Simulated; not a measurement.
# HfS3 (P2_1/m): equation of state, part 2 of 2

Earlier steps stand in the parts before.

### Step 3. Single point, PBEsol, 20.15 Å³/atom (volume scaled by 0.96)

Input file input.yaml:

```yaml
crystal:
  lattice:
    - [5.0646244726, 0.0, 0.0]
    - [0.0, 3.5502449139, 0.0]
    - [-1.1895842442, 0.0, 8.9666084826]
  atoms:
    - { symbol: Hf, position: [0.71441515, 0.25, 0.34864046] }
    - { symbol: Hf, position: [0.28558485, 0.75, 0.65135954] }
    - { symbol: S, position: [0.47284278, 0.75, 0.17804855] }
    - { symbol: S, position: [0.52715722, 0.25, 0.82195145] }
    - { symbol: S, position: [0.76229764, 0.75, 0.55190101] }
    - { symbol: S, position: [0.23770236, 0.25, 0.44809899] }
    - { symbol: S, position: [0.12427096, 0.25, 0.82181522] }
    - { symbol: S, position: [0.87572904, 0.75, 0.17818478] }
hamiltonian:
  xc: pbesol
  pseudopotentials: { kind: paw }
kpoints:
  mp_grid: { grid: [5, 7, 3] }
scf:
  occupations: { method: fermi_dirac, width: 0.05 }
output:
  forces: true
  stress: true
  eigenvalues: true
```

Potentials or basis: built-in PAW.

Run with:

```
> dft run input.yaml --threads 4 --pin off --max-ram 11264MiB --backend cpu --events-out ev --progress --plain --runs-dir out
```

What it wrote:

```text
Warning: RAYON_NUM_THREADS=4 ignored (pool sized by the plan → 4); use --threads N
Engine: dft, aarch64-unknown-linux-gnu
[... 74 lines left out ...]
  k-point 1: bands = ["-52.2030", "-52.2020", "-21.0359", "-21.0018", "-20.9002", "-20.8913", "-20.8231", "-20.7991", "-6.1432", "-6.0011", "-3.5725", "-2.4569", "-2.1982", "-2.1959", "-2.1875", "-2.1701", "-2.1636", "-2.1594", "-2.1529", "-2.1528", "-2.1471", "-2.1425", "-2.1380", "-2.1189", "-2.1172", "-1.8829", "-0.7689", "-0.7448", "3.2591", "3.4790", "3.6832", "4.5091", "5.1853", "5.6045", "5.6999", "6.8804", "7.2023", "7.8291", "8.5474", "8.8278", "8.8864", "8.9666", "9.1294", "9.2628", "10.2236", "11.0660", "13.1039", "13.1847", "13.4613", "13.6252", "13.9116", "13.9930"]
  k-point 2: bands = ["-52.2020", "-52.2011", "-21.0268", "-20.9983", "-20.9358", "-20.9303", "-20.8182", "-20.7965", "-6.0970", "-5.8585", "-3.5255", "-2.4518", "-2.1964", "-2.1954", "-2.1860", "-2.1764", "-2.1684", "-2.1661", "-2.1542", "-2.1527", "-2.1420", "-2.1385", "-2.1381", "-2.1209", "-2.1203", "-1.8772", "-0.7136", "-0.6989", "3.3245", "3.4498", "4.3462", "4.6149", "4.6600", "5.3633", "5.6229", "6.5324", "6.6689", "8.0989", "8.2762", "8.3034", "8.5241", "8.6328", "8.8189", "8.9920", "11.0653", "11.5898", "13.1186", "13.2915", "13.5537", "13.6479", "13.7133", "13.7288"]
  k-point 31: bands = ["-52.1978", "-52.1977", "-21.0877", "-21.0867", "-20.9819", "-20.9791", "-20.7970", "-20.7953", "-5.5155", "-5.4849", "-2.6550", "-2.5545", "-2.2196", "-2.2177", "-2.1904", "-2.1902", "-2.1794", "-2.1778", "-2.1506", "-2.1505", "-2.1388", "-2.1369", "-2.1262", "-2.1261", "-2.0480", "-1.9983", "-1.2850", "-1.2645", "3.5689", "3.7491", "4.9799", "5.0670", "5.6736", "5.7983", "5.8350", "5.9285", "6.0765", "6.1736", "7.2433", "7.3517", "7.5659", "7.7930", "8.2020", "8.2531", "11.3539", "11.4565", "12.6160", "12.9563", "13.1936", "13.3594", "13.6948", "14.0504"]
```

It took 4.9 s on 4 threads of Arm Neoverse V1, shared host; peak memory 0.62 GiB.

Results:

```
Free energy            : -36515.3712 eV
Pressure               : 2.7 GPa
Largest force          : 0.933 eV/Å
Band gap on the k mesh : 0.91 eV, indirect (least direct gap 0.96 eV)
```

Caveat: odd divisions of the mesh miss points on the zone boundary, where band edges often lie, so the gap on the mesh can be too wide; spin-orbit coupling is left out, which moves the levels of the heavy elements; this functional lacks dispersion, which binds the layers, so the pressure and a relaxed spacing across them are unreliable; the PAW data sets come from PBE, with cores solved anew for the run's functional, which leaves a small shift of forces and pressure.

### Step 4. Single point, PBEsol, 20.57 Å³/atom (volume scaled by 0.98)

Changes to input.yaml since step 3:

```diff
@@ -2,5 +2,5 @@
   lattice:
-    - [5.0646244726, 0.0, 0.0]
-    - [0.0, 3.5502449139, 0.0]
-    - [-1.1895842442, 0.0, 8.9666084826]
+    - [5.099554021, 0.0, 0.0]
+    - [0.0, 3.5747301353, 0.0]
+    - [-1.1977885327, 0.0, 9.028449116]
   atoms:
```

Run with:

```
> dft run input.yaml --threads 4 --pin off --max-ram 11264MiB --backend cpu --events-out ev --progress --plain --runs-dir out
```

Run time: 5.1 s. Hardware: 4 threads of Arm Neoverse V1, shared host; peak memory 0.62 GiB.

It converged, with:

```
Free energy            : -36515.4037 eV
Pressure               : 0.5 GPa
Largest force          : 0.611 eV/Å
Band gap on the k mesh : 0.96 eV, indirect (least direct gap 1.00 eV)
```

Caveat: odd divisions of the mesh miss points on the zone boundary, where band edges often lie, so the gap on the mesh can be too wide; spin-orbit coupling is left out, which moves the levels of the heavy elements; this functional lacks dispersion, which binds the layers, so the pressure and a relaxed spacing across them are unreliable; the PAW data sets come from PBE, with cores solved anew for the run's functional, which leaves a small shift of forces and pressure.

### Step 5. Single point, PBEsol, 20.99 Å³/atom

Changes to input.yaml since step 4:

```diff
@@ -2,5 +2,5 @@
   lattice:
-    - [5.099554021, 0.0, 0.0]
-    - [0.0, 3.5747301353, 0.0]
-    - [-1.1977885327, 0.0, 9.028449116]
+    - [5.1340115123, 0.0, 0.0]
+    - [0.0, 3.59888445, 0.0]
+    - [-1.205881944, 0.0, 9.0894540011]
   atoms:
@@ -25 +25,5 @@
   eigenvalues: true
+  write_density: true
+  write_potential: true
+  elf: true
+  volumetric_format: npy
```

Run with:

```
> dft run input.yaml --threads 4 --pin off --max-ram 11264MiB --backend cpu --events-out ev --progress --plain --runs-dir out
```

It took 7.4 s on 4 threads of Arm Neoverse V1, shared host; peak memory 0.64 GiB.

Results (log left out):

```yaml
Free_energy: -36515.3922 eV
Pressure: -1.5 GPa
Largest_force: 0.344 eV/Å
Band_gap_on_the_k_mesh: 1.00 eV, indirect (least direct gap 1.04 eV)
```

Caveat: odd divisions of the mesh miss points on the zone boundary, where band edges often lie, so the gap on the mesh can be too wide; spin-orbit coupling is left out, which moves the levels of the heavy elements; this functional lacks dispersion, which binds the layers, so the pressure and a relaxed spacing across them are unreliable; the PAW data sets come from PBE, with cores solved anew for the run's functional, which leaves a small shift of forces and pressure.

### Step 6. Single point, PBEsol, 21.41 Å³/atom (volume scaled by 1.02)

Changes to input.yaml since step 5:

```diff
@@ -2,5 +2,5 @@
   lattice:
-    - [5.1340115123, 0.0, 0.0]
-    - [0.0, 3.59888445, 0.0]
-    - [-1.205881944, 0.0, 9.0894540011]
+    - [5.1680125794, 0.0, 0.0]
+    - [0.0, 3.6227188165, 0.0]
+    - [-1.2138681499, 0.0, 9.149650815]
   atoms:
@@ -25,5 +25 @@
   eigenvalues: true
-  write_density: true
-  write_potential: true
-  elf: true
-  volumetric_format: npy
```

Potentials or basis: built-in PAW.

Run with:

```
> dft run input.yaml --threads 4 --pin off --max-ram 11264MiB --backend cpu --events-out ev --progress --plain --runs-dir out
```

It took 5.4 s on 4 threads of Arm Neoverse V1, shared host; peak memory 0.64 GiB.

The run converged. Its results:

```
Free energy            : -36515.3411 eV
Pressure               : -3.3 GPa
Largest force          : 0.248 eV/Å
Band gap on the k mesh : 1.04 eV, indirect (least direct gap 1.07 eV)
```

Caveat: odd divisions of the mesh miss points on the zone boundary, where band edges often lie, so the gap on the mesh can be too wide; spin-orbit coupling is left out, which moves the levels of the heavy elements; this functional lacks dispersion, which binds the layers, so the pressure and a relaxed spacing across them are unreliable; the PAW data sets come from PBE, with cores solved anew for the run's functional, which leaves a small shift of forces and pressure.

### Step 7. Single point, PBEsol, 21.83 Å³/atom (volume scaled by 1.04)

Changes to input.yaml since step 6:

```diff
@@ -2,5 +2,5 @@
   lattice:
-    - [5.1680125794, 0.0, 0.0]
-    - [0.0, 3.6227188165, 0.0]
-    - [-1.2138681499, 0.0, 9.149650815]
+    - [5.201572043, 0.0, 0.0]
+    - [0.0, 3.6462436238, 0.0]
+    - [-1.2217506315, 0.0, 9.2090657968]
   atoms:
```

Run with:

```
> dft run input.yaml --threads 4 --pin off --max-ram 11264MiB --backend cpu --events-out ev --progress --plain --runs-dir out
```

Run time: 5.4 s. Hardware: 4 threads of Arm Neoverse V1, shared host; peak memory 0.64 GiB.

The run converged. Its results:

```yaml
Free_energy: -36515.2542 eV
Pressure: -4.9 GPa
Largest_force: 0.407 eV/Å
Band_gap_on_the_k_mesh: 1.07 eV, indirect (least direct gap 1.10 eV)
```

Caveat: odd divisions of the mesh miss points on the zone boundary, where band edges often lie, so the gap on the mesh can be too wide; spin-orbit coupling is left out, which moves the levels of the heavy elements; this functional lacks dispersion, which binds the layers, so the pressure and a relaxed spacing across them are unreliable; the PAW data sets come from PBE, with cores solved anew for the run's functional, which leaves a small shift of forces and pressure.

### Step 8. Single point, PBEsol, 22.25 Å³/atom (volume scaled by 1.06)

Changes to input.yaml since step 7:

```diff
@@ -2,5 +2,5 @@
   lattice:
-    - [5.201572043, 0.0, 0.0]
-    - [0.0, 3.6462436238, 0.0]
-    - [-1.2217506315, 0.0, 9.2090657968]
+    - [5.2347039684, 0.0, 0.0]
+    - [0.0, 3.6694687316, 0.0]
+    - [-1.2295326924, 0.0, 9.2677238483]
   atoms:
```

Run with:

```
> dft run input.yaml --threads 4 --pin off --max-ram 11264MiB --backend cpu --events-out ev --progress --plain --runs-dir out
```

It took 5.5 s on 4 threads of Arm Neoverse V1, shared host; peak memory 0.65 GiB.

Results (log left out):

| Item | Value |
| --- | --- |
| Free energy | -36515.1351 eV |
| Pressure | -6.4 GPa |
| Largest force | 0.633 eV/Å |
| Band gap on the k mesh | 1.10 eV, indirect (least direct gap 1.13 eV) |

Caveat: odd divisions of the mesh miss points on the zone boundary, where band edges often lie, so the gap on the mesh can be too wide; spin-orbit coupling is left out, which moves the levels of the heavy elements; this functional lacks dispersion, which binds the layers, so the pressure and a relaxed spacing across them are unreliable; the PAW data sets come from PBE, with cores solved anew for the run's functional, which leaves a small shift of forces and pressure.

### Step 9. Equation of state, PBEsol

Potentials or basis: built-in PAW.

No new run: the results of the series are fitted here.

What came out:

| Property | Result |
| --- | --- |
| Equilibrium volume | 20.67 Å³/atom |
| Bulk modulus at fixed shape and positions | 101 GPa |
| Pressure derivative of the bulk modulus | 4.1 |

Energy against volume, from the lowest point:
| volume (Å³/atom) | energy (meV/atom) |
| --- | --- |
| 19.733 | 14.25 |
| 20.153 | 4.07 |
| 20.573 | 0.00 |
| 20.993 | 1.43 |
| 21.413 | 7.83 |
| 21.833 | 18.69 |
| 22.252 | 33.58 |

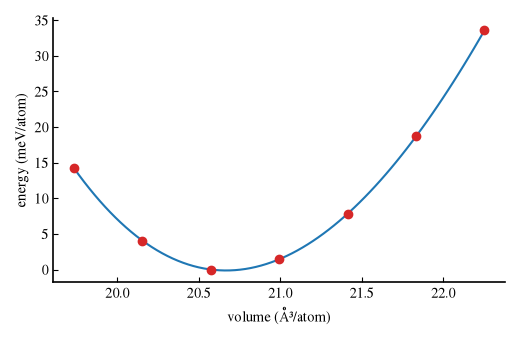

E(V) and its fit.

Caveat: the cell was scaled at fixed shape and fractional positions, which overstates the stiffness of a crystal with free parameters, most of all of layers and chains; this functional lacks dispersion, which binds the layers, so the pressure and a relaxed spacing across them are unreliable.
